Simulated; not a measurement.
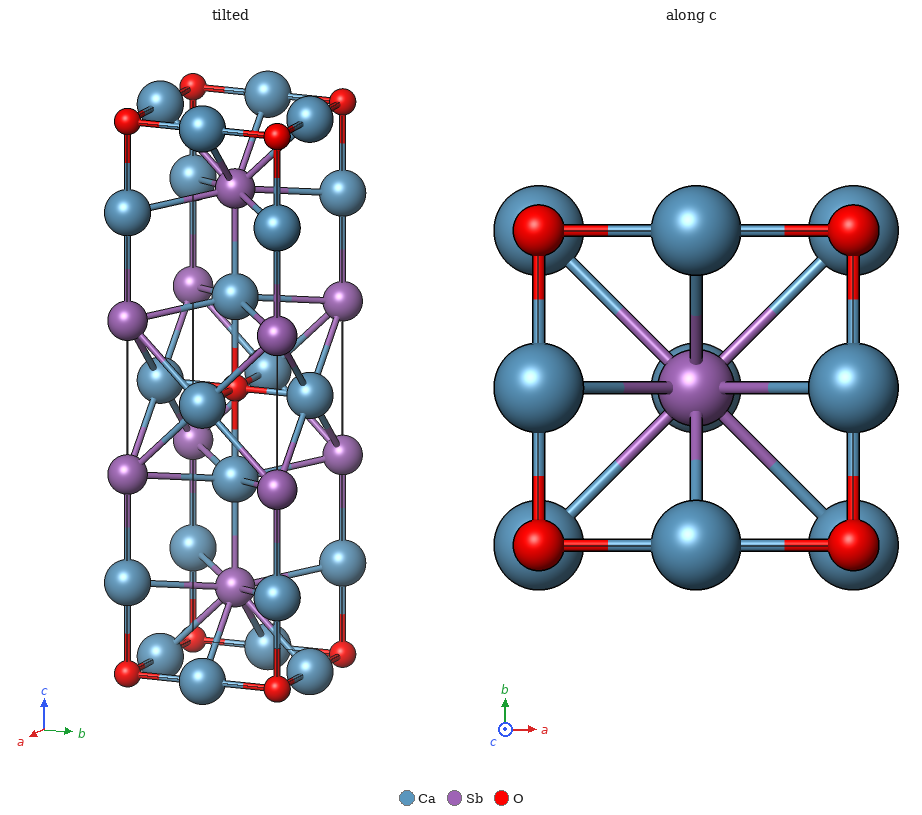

The crystal in a ball-and-stick representation, seen slightly off an axis and along the c axis. The conventional unit cell is outlined; an atom on or near a face, edge or corner is repeated at each equivalent position.

Ca₄Sb₂O, space group I4/mmm (No. 139), a = 4.685 Å, b = 4.685 Å, c = 16.291 Å, α = 90.00°, β = 90.00°, γ = 90.00°. Starting structure: a structure as deposited in the Crystallography Open Database. Earlier steps of the study, as a rule a relaxation of our own, may have changed the cell and positions, so they can lie some per cent off the listed ones. The program was used for an electronic-structure calculation on it.

This one geometry was computed with an electronic-structure code (DFT, plane waves, PAW) at five levels of theory: PBE with spin-orbit coupling, PBE, r2SCAN, HSE06 and PBE0. It was relaxed beforehand with r2SCAN.

Q: How does the band gap change with the level of theory?

A: PBE with spin-orbit coupling: a gap of 0.73 eV, indirect; PBE: a gap of 0.91 eV, indirect; r2SCAN: a gap of 1.27 eV, indirect; HSE06: a gap of 1.57 eV, indirect; PBE0: a gap of 2.21 eV, indirect.

Q: Collect the results in a table.

A:
| level | cutoff (eV) | k-mesh of the run's cell | gap (eV) | pressure (GPa) |
| --- | --- | --- | --- | --- |
| PBE with spin-orbit coupling | 420 | 8×8×8 | 0.73 | 0.6 |
| PBE | 420 | 8×8×8 | 0.91 | 0.7 |
| r2SCAN | 500 | 8×8×8 | 1.27 | 0.0 |
| HSE06 | 420 | 4×4×4 | 1.57 | 0.2 |
| PBE0 | 420 | 4×4×4 | 2.21 | 0.1 |

Gaps are taken on the k-mesh, the band path or extra points of each run.

Timing: 5 timed runs behind this (inputs of 7 atoms) needed 17 to 83 s of wall time each (median 34 s), on 2 threads of AMD EPYC 7R13 (Zen 3), plus one NVIDIA H100 GPU for 3 of the runs. Of these: PBE band structure, 17 s on 2 threads; PBE0 single point, 83 s on one NVIDIA H100 GPU, with 2 threads. The times give a sense of scale, and aren't a controlled comparison. The hosts were shared with other jobs. The program was a development build.
